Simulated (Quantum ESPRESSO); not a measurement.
# Relaxation of cell and atoms, with input and output: SiC

- system: SiC (P6₃mc, 12 atoms in the cell)
- method: Kohn-Sham DFT of a periodic cell, RPBE with D4, PseudoDojo 0.4.1 SR PBE standard, no spin polarisation (Quantum ESPRESSO 7.5)

The structure derives from an entry of the Crystallography Open Database.

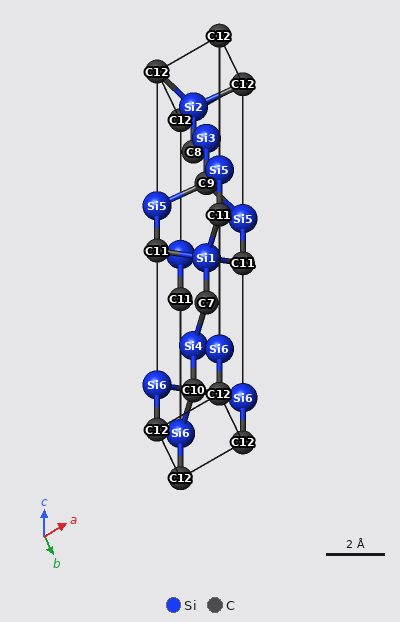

Figure 1. The structure as given in the input (ball-and-stick view of the cell of the calculation, seen at an oblique angle; atoms are numbered from 1 in the order of the input).

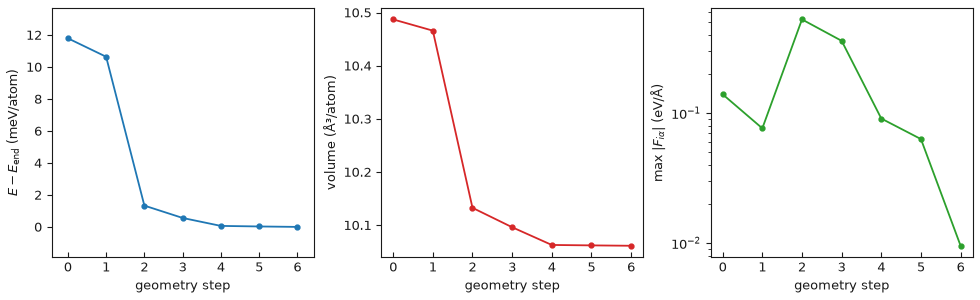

Figure 2. Progress of the relaxation, step by step (steps are counted from 0).

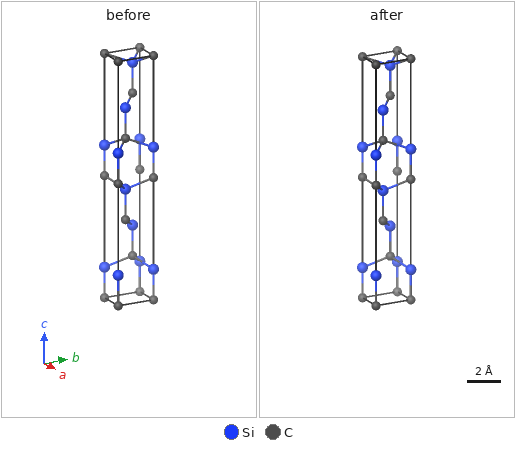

Figure 3. Before (left) and after (right) the relaxation, at one scale (ball-and-stick view of the cell of the calculation, seen slightly off an axis). The energy falls by 11.8 meV per atom in 6 geometry steps. Largest force component: 0.14 eV/Å at the start, 0.0095 eV/Å at the end. The largest moves relative to the cell, 0.005 Å, are those of C11 and C12. By element the largest moves are C 0.005 Å, Si 0.002 Å. Cell: a = b 3.095 → 3.051 Å (−1.4 %), c 15.170 → 14.972 Å (−1.3 %). Volume −4.1 %. Distances before and after: Si1–C11 1.896 → 1.868 Å, Si5–C11 1.896 → 1.877 Å. The space group stays P6_3mc (No. 186). (Atoms are counted from 1 in the order of the input.)

These pictures come from the run below.

### Input
```python
import numpy as np
from ase.calculators.espresso import Espresso, EspressoProfile
from ase.io import read

atoms = read('SiC.xyz')

input_data = {
    'control': {'calculation': 'scf', 'prefix': 'pwscf', 'outdir': './tmp', 'tprnfor': True, 'tstress': True, 'disk_io': 'low'},
    'system': {'ecutwfc': 82.0, 'nbnd': 33, 'input_dft': 'rpbe', 'occupations': 'smearing', 'smearing': 'fd', 'degauss': 0.00367493},
    'electrons': {'conv_thr': 2.4e-09, 'electron_maxstep': 120, 'mixing_beta': 0.5},
}
pseudopotentials = {'Si': 'Si.upf', 'C': 'C.upf'}
profile = EspressoProfile(command='pw.x', pseudo_dir='pseudo')
dft = Espresso(profile=profile, input_data=input_data, pseudopotentials=pseudopotentials, kpts=(8, 8, 2), koffset=(0, 0, 0))
from ase.calculators.mixing import SumCalculator
from dftd4.ase import DFTD4
d4 = DFTD4(method='rpbe')
atoms.calc = SumCalculator([dft, d4])

from ase.optimize import LBFGS
from ase.filters import FrechetCellFilter
done = LBFGS(FrechetCellFilter(atoms), trajectory='opt.traj').run(fmax=0.02, steps=30)
print('converged', done)
print('cell (A)', np.round(atoms.cell.cellpar(), 5))
print(f'energy {atoms.get_potential_energy():.8f} eV')
print('forces (eV/A)')
print(np.round(atoms.get_forces(), 6))
print('stress (eV/A^3, Voigt)')
print(np.round(atoms.get_stress(), 8))
print(f'Fermi level {dft.get_fermi_level():.4f} eV')
print(f'D4 part {d4.get_potential_energy(atoms):.8f} eV')
atoms.write('final.traj')
```

### File SiC.xyz
```
12
Lattice="3.0950000000 0.0000000000 0.0000000000 -1.5475000000 2.6803486247 0.0000000000 0.0000000000 0.0000000000 15.1700000000" Properties=species:S:1:pos:R:3 pbc="T T T"
Si     1.5475000002      0.8934495415      6.9524110000
Si    -0.0000000002      1.7868990832     14.5374110000
Si     1.5475000002      0.8934495415     12.0100890000
Si    -0.0000000002      1.7868990832      4.4250890000
Si     0.0000000000      0.0000000000      9.4812500000
Si     0.0000000000      0.0000000000      1.8962500000
C      1.5475000002      0.8934495415      5.0561610000
C     -0.0000000002      1.7868990832     12.6411610000
C      1.5475000002      0.8934495415     10.1138390000
C     -0.0000000002      1.7868990832      2.5288390000
C      0.0000000000      0.0000000000      7.5850000000
C      0.0000000000      0.0000000000      0.0000000000
```

Run as:
```bash
OMP_NUM_THREADS=1 python run.py
```

### Log
```
Step          Energy          fmax
LBFGS:    0    -1685.895132        0.583699
LBFGS:    1    -1685.908986        0.554183
LBFGS:    2    -1686.020675        0.521844
LBFGS:    3    -1686.029939        0.356622
LBFGS:    4    -1686.035906        0.089823
LBFGS:    5    -1686.036324        0.062414
LBFGS:    6    -1686.036653        0.009420
converged True
cell (A) [  3.05149   3.05149  14.9719   90.       90.      120.0002 ]
energy -1686.03665323 eV
forces (eV/A)
[[-5.000e-06  3.000e-06  1.132e-03]
 [ 5.000e-06 -3.000e-06  1.132e-03]
 [-1.000e-06  1.000e-06  7.585e-03]
 [ 1.000e-06 -1.000e-06  7.585e-03]
 [-5.000e-06  3.000e-06  4.094e-03]
 [ 5.000e-06 -3.000e-06  4.094e-03]
 [ 0.000e+00 -0.000e+00 -4.350e-03]
 [-0.000e+00  0.000e+00 -4.350e-03]
 [-3.000e-06  2.000e-06 -9.545e-03]
 [ 3.000e-06 -2.000e-06 -9.545e-03]
 [-8.000e-06  4.000e-06  1.084e-03]
 [ 8.000e-06 -4.000e-06  1.084e-03]]
stress (eV/A^3, Voigt)
[ 2.1954e-04  2.2128e-04 -4.5661e-04 -0.0000e+00 -0.0000e+00  1.6900e-06]
Fermi level 10.9340 eV
D4 part -8.79220670 eV
```

### Key numbers

- outcome: converged
- space group (tolerance 0.01 Å): P6₃mc (186)
- electrons treated: 48
- free energy: −1686.0368 eV
- dispersion energy: −8.7922 eV
- Fermi energy: 10.934 eV
- gap on the k-point mesh: 2.07 eV
- pressure: 0.00 GPa
- final volume: 120.73 Å³
- largest force (length of the vector) at the end: 0.010 eV/Å
- final cell: a = 3.051 Å, b = 3.051 Å, c = 14.972 Å, α = 90.00°, β = 90.00°, γ = 120.00°
- hardware: 1 thread of Arm Neoverse N1, 24 GiB of memory available, shared host
- wall time: 70 min
- peak memory: 0.35 GiB

### Remarks

Also noted for this run: potentials made for another functional. Points of doubt noted for this run: potentials made for another functional.
